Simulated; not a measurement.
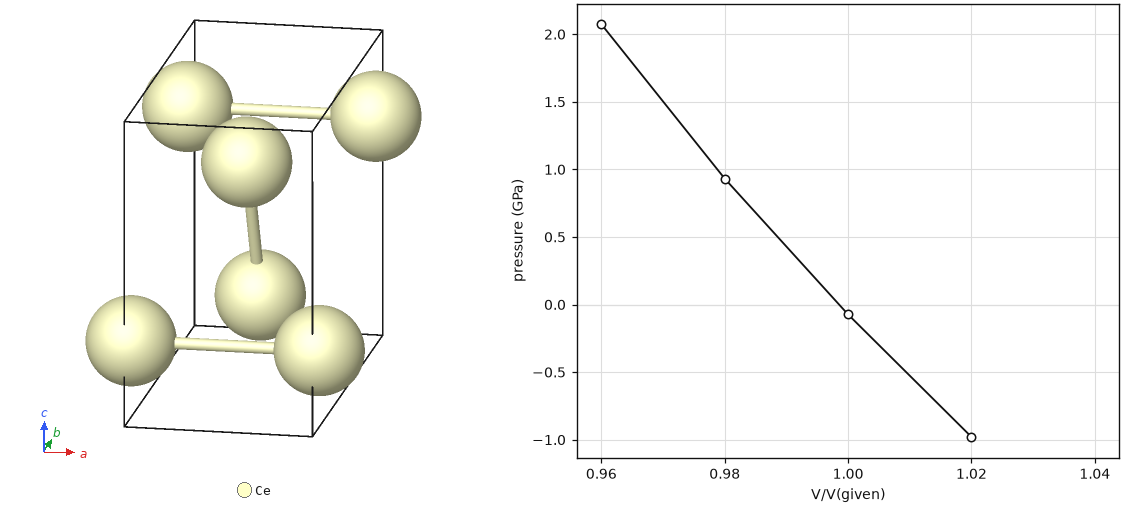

The plot gives the computed pressure against V/V(given) for Ce, space group Cmcm (No. 63). The conventional cell is drawn beside the plot.

Cell as given: a = 3.465 Å, b = 3.465 Å, c = 5.221 Å, α = 90.00°, β = 90.00°, γ = 125.92°; 2 atoms.

Calculation: periodic Kohn-Sham DFT of a crystal at fixed atoms, scaled to the stated factor times the given cell; pressure positive in compression. Level: r2SCAN.

- method: all-electron LAPW
- relativity: scalar
- k mesh: 12×12×7
- occupations: Fermi–Dirac
- smearing width: 0.05 eV
- basis error target: 0.5 (meV/atom)
- nucleus: Gaussian

V(given) is 25.38 Å³/atom.

The point at V/V(given) 1.04 is left out of the plot. What does the calculation give there?

```json
{"V/V(given)": "1.04", "pressure (GPa)": "-1.812"}
```

Caveats: no spin-orbit coupling on heavy atoms; open f shell, the state may not be the lowest; the atomic fractions, and in a volume scan the shape, are frozen while scaling, which makes layered, chain and framework solids too stiff.

Time and hardware: 5 timed runs behind this (inputs of 2 atoms) took 3 to 5.1 min of wall time each (median 3.4 min), on one thread (processor not recorded). The program was a development build.
